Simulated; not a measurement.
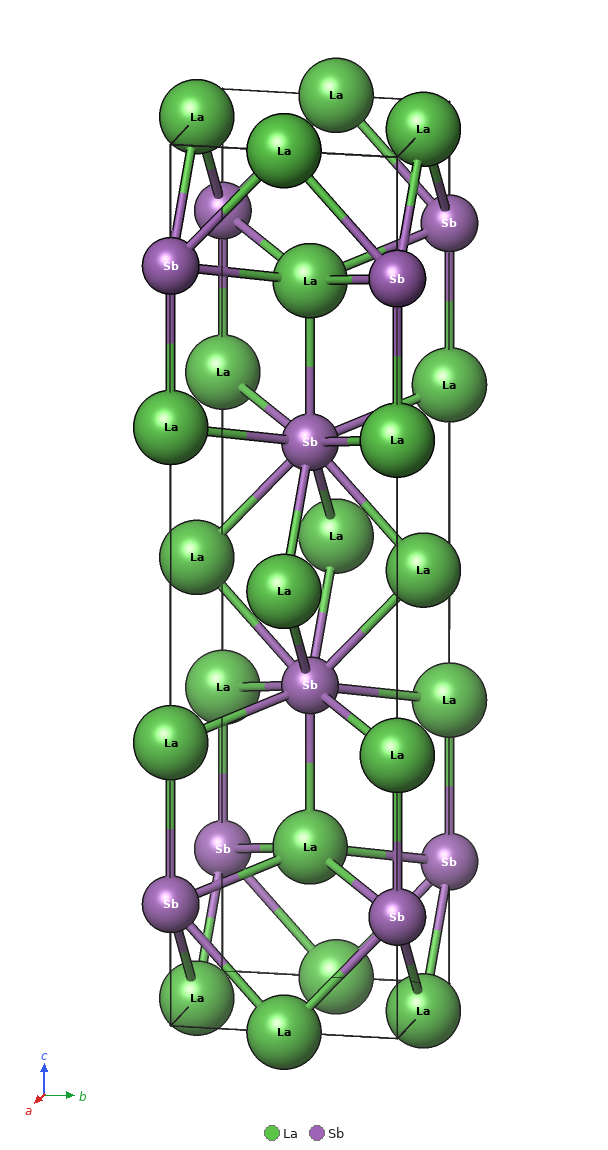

Ball-and-stick representation of a periodic structure, projected slightly off an axis. One conventional unit cell is framed, with atoms on its boundary repeated. Cell: a = 4.66 Å, b = 4.66 Å, c = 18.22 Å, α = 90.00°, β = 90.00°, γ = 90.00°.

The structure was taken from a structure as deposited in the Crystallography Open Database. Earlier steps of the study may have refined or changed the cell and positions. The program was used for an electronic-structure calculation on it.

### Describe the crystal.

The formula is La2Sb. The symmetry is that of I4/mmm (No. 139), on a body-centred tetragonal lattice. One cell contains 8 La, 4 Sb, 12 atoms in all. About every Sb there are nine La at about 3.3 to 3.4 Å. The bonds build a three-dimensional framework.

Level of theory and settings: DFT PBE, scalar-relativistic, plane waves, PAW, 420 eV cutoff, k-points about 0.24 Å⁻¹ apart, Gaussian smearing of 0.05 eV, no spin polarisation.

### Is the electronic structure metallic or gapped?

No gap: in this calculation bands cross the Fermi level.

### What net charge does each kind of atom have (Bader)?

La +0.52 to +1.19 e; Sb -1.70 e.

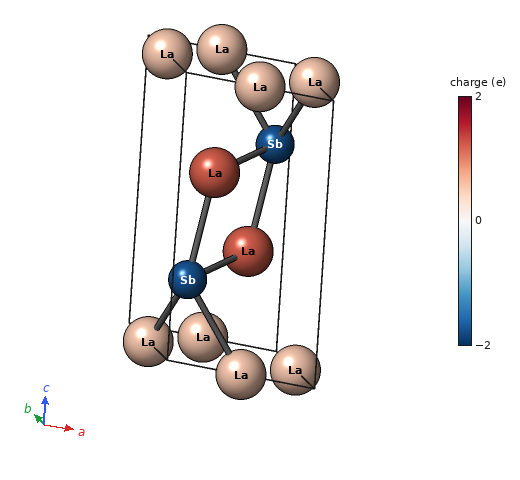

The atoms coloured by those charges. The run's cell of 6 atoms is drawn in a reduced setting, so axes and origin can differ from the first picture.

### Does this geometry sit at a stationary point of the energy?

Yes. All forces vanish to within 0.01 eV/Å. The pressure is 0.0 GPa, close to zero.

Run time: a run of the PBE single point behind this (6 atoms in its input) took 2.2 min of wall time on 4 threads of AMD EPYC (Zen 3), with a peak memory of 1.5 GiB. Command: `dft run input.yaml --threads 4 --pin off --max-ram 8192MiB --backend cpu --events-out ev --progress --plain --runs-dir out`. The host was shared, so the time is rough. The program was a development build.
